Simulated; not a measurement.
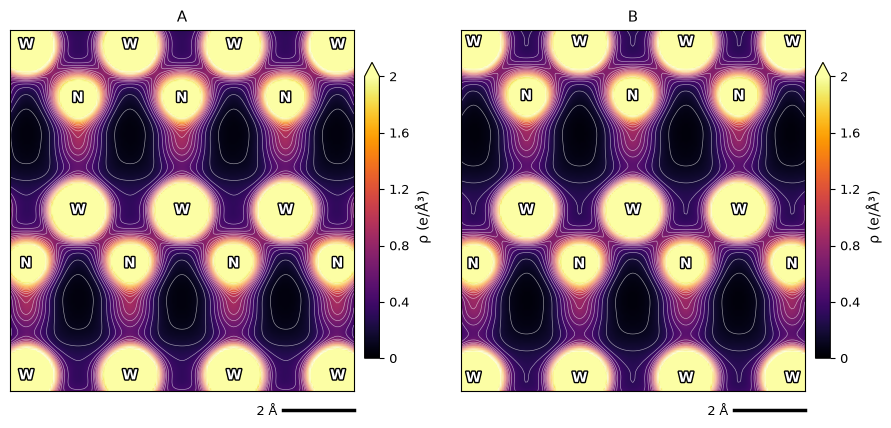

WN₂. The valence pseudo-density of two cells that differ in size and shape, on the (011) plane of each (indices in the axes of the calculation cell), at one length scale and on one colour scale: B has 10.2 Å³ an atom and A 9.7.

Space group P-6m2; a structure taken from a database or generated by program, which may or may not match a known phase.

Level of theory: DFT PBE, scalar-relativistic, plane waves, PAW.

In a PAW calculation such maps are meaningful between the atoms, not at the nuclei.

The larger cell:

```cif
data_structure
_symmetry_space_group_name_H-M 'P 1'
_symmetry_Int_Tables_number 1
_cell_length_a 2.9943
_cell_length_b 2.9943
_cell_length_c 3.9586
_cell_angle_alpha 90.000
_cell_angle_beta 90.000
_cell_angle_gamma 120.000
_cell_volume 30.74
loop_
_atom_site_label
_atom_site_type_symbol
_atom_site_fract_x
_atom_site_fract_y
_atom_site_fract_z
_atom_site_occupancy
W1 W 0.66667 0.33333 0.50000 1
N1 N 0.00000 0.00000 0.81640 1
N2 N 0.00000 0.00000 0.18360 1
```

The smaller cell: a = 2.925 Å, b = 2.925 Å, c = 3.913 Å, α = 90.00°, β = 90.00°, γ = 120.00°.

> What does the compression do to the bonding and the properties?

From the larger cell to the smaller, the shortest W–N contact goes from 2.13 to 2.10 Å, and the density at its midpoint from 0.72 to 0.78 e/Å³; the pressure goes from −18 to 0.0 GPa; the Kohn–Sham gap goes from 1.0 eV to 1.1 eV.

Wall-clock times with 3 atoms in the input: PBE fixed-volume relaxation, 84 s; PBE single point, 95 s. They ran on one thread of Intel Xeon at 2.5 GHz (Skylake/Cascade Lake). Launch command: `dft run input.yaml --threads 1 --pin off --max-ram 2560MiB --backend cpu --events-out ev --progress --plain --runs-dir out`. The times give a sense of scale, and aren't a controlled comparison. The hosts were shared, so the times are rough. The program was a development build.
